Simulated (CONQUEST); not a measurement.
## Energy of HfC along an even scaling of the cell

System: HfC (Fm-3m, 4 atoms in the cell).
Method: Kohn-Sham DFT of a periodic cell, PBE, PseudoDojo NC PBE, no spin polarisation (CONQUEST 1.3).

The 7 runs differ only in the geometry, by an even scaling of the cell at fixed fractional positions. The structure derives from an entry of the Crystallography Open Database.

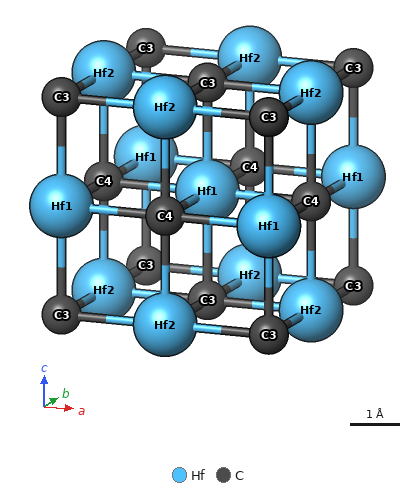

Figure 1. The structure of run 4 (ball-and-stick view of the cell 2 times as large as that of the calculation, set on its symmetry axes, seen slightly off an axis; atoms are numbered from 1 in the order of the input).

## Input of run 4
```
IO.Title HfC
IO.Coordinates coords.dat
IO.FractionalAtomicCoords T
IO.Iprint 2
IO.Iprint_init 1
General.NumberOfSpecies 2
General.PseudopotentialType hamann
AtomMove.TypeOfRun static
AtomMove.FullStress T
Grid.PointsAlongX 32
Grid.PointsAlongY 32
Grid.PointsAlongZ 48
DM.SolutionMethod diagon
Diag.MPMesh T
Diag.GammaCentred T
Diag.MPMeshX 7
Diag.MPMeshY 7
Diag.MPMeshZ 5
Diag.kT 0.00183747
minE.SCTolerance 1e-6
SC.MaxIters 100
IO.AtomChargeOutput T
%block ChemicalSpeciesLabel
1 178.490 Hf
2 12.010 C
%endblock
```

Command:
```bash
Conquest
```

Lattice vectors (Å) and fractional positions of run 4:
```
   3.288047    0.000000    0.000000
   0.000000    3.288047    0.000000
   0.000000    0.000000    4.650000
Hf  0.000000  0.000000  0.500000
Hf  0.500000  0.500000  0.000000
C   0.000000  0.000000  0.000000
C   0.500000  0.500000  0.500000
```

Run 3 has the same physical settings and fractional positions; its lattice vectors (Å) are:
```
   3.265978    0.000000    0.000000
   0.000000    3.265978    0.000000
   0.000000    0.000000    4.618791
```

## Results, with one run withheld

| run | volume per atom (Å³) | free energy per atom, from the lowest run given (meV) | pressure (GPa) |
| --- | --- | --- | --- |
| 1 | 11.814 | 44.24 | 18.03 |
| 2 | 12.065 | 20.72 | 12.37 |
| 3 | 12.317 | ? | ? |
| 4 | 12.568 | 0.00 | 1.11 |
| 5 | 12.819 | 1.47 | −3.10 |
| 6 | 13.071 | 9.62 | −7.70 |
| 7 | 13.322 | 25.03 | −11.65 |

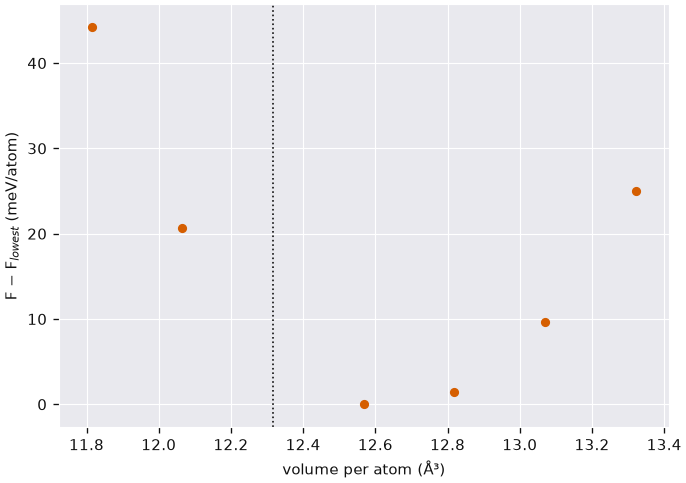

Figure 2. Free energy per atom of the runs given; the dotted line marks run 3.

Fit the runs given and predict run 3.

A cubic polynomial in V^(−2/3) (the Birch–Murnaghan form), fitted to the 6 runs given, misses them by at most 0.23 meV per atom. With x = V^(−2/3) − 0.18477 Å⁻², it reads F = −0.22847 + 678.59 x + 6.2491e+05 x² − 2.202e+06 x³ (meV per atom). At run 3 it gives 6.23 meV per atom, and the run itself gives 5.55. The slope of the fit gives a pressure −dF/dV of 6.57 GPa there, and the run prints 6.55 GPa. The fit has its minimum at 12.646 Å³ per atom, where V d²F/dV² gives 240 GPa: the bulk modulus at this level, since symmetry fixes the shape and the positions.

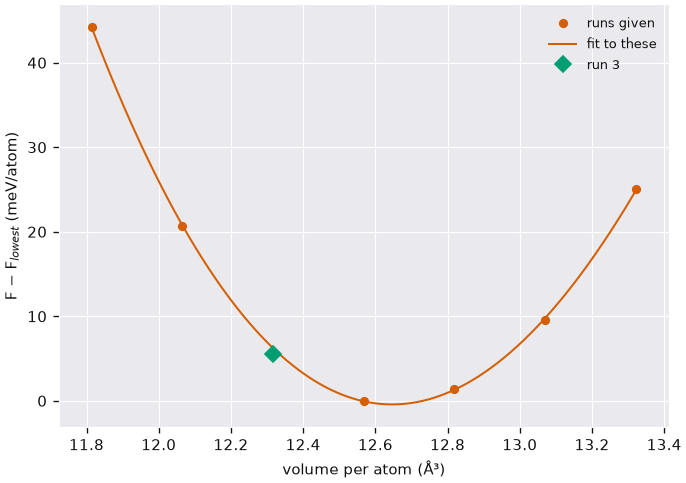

Figure 3. The fit and the withheld run.

## Some lines of the output (run 3)
```
[...]
          DFT Total Energy                 :      -124.978499824392586 Ha
          Free Energy (E-TS)               :      -124.979064579139731 Ha
          DFT Total Energy                 :      -124.978685666792614 Ha
          Free Energy (E-TS)               :      -124.978976232840452 Ha
          DFT Total Energy                 :      -124.978717311351161 Ha
          Free Energy (E-TS)               :      -124.978966094937121 Ha
          DFT Total Energy                 :      -124.978721859643102 Ha
          Free Energy (E-TS)               :      -124.978965516065102 Ha
          DFT Total Energy                 :      -124.978721369881967 Ha
          Free Energy (E-TS)               :      -124.978965633946274 Ha
          DFT Total Energy                 :      -124.978721494460700 Ha
      | Free Energy as E-TS      =      -124.978965633946274 Ha
      |* DFT total energy        =      -124.978721494460700 Ha
    force: Average pressure:      6.54634390 GPa
```

Notes: Spin–orbit coupling is left out, which matters for Hf. With a small basis of atomic orbitals these values can differ much from converged plane-wave results.

Run times: 7 timed runs behind this (PBE equation of state) took 54 to 67 s of wall time each (median 61 s), on one thread of AMD EPYC 9R45 (Zen 5). The hosts were shared with other jobs, which can slow a run.
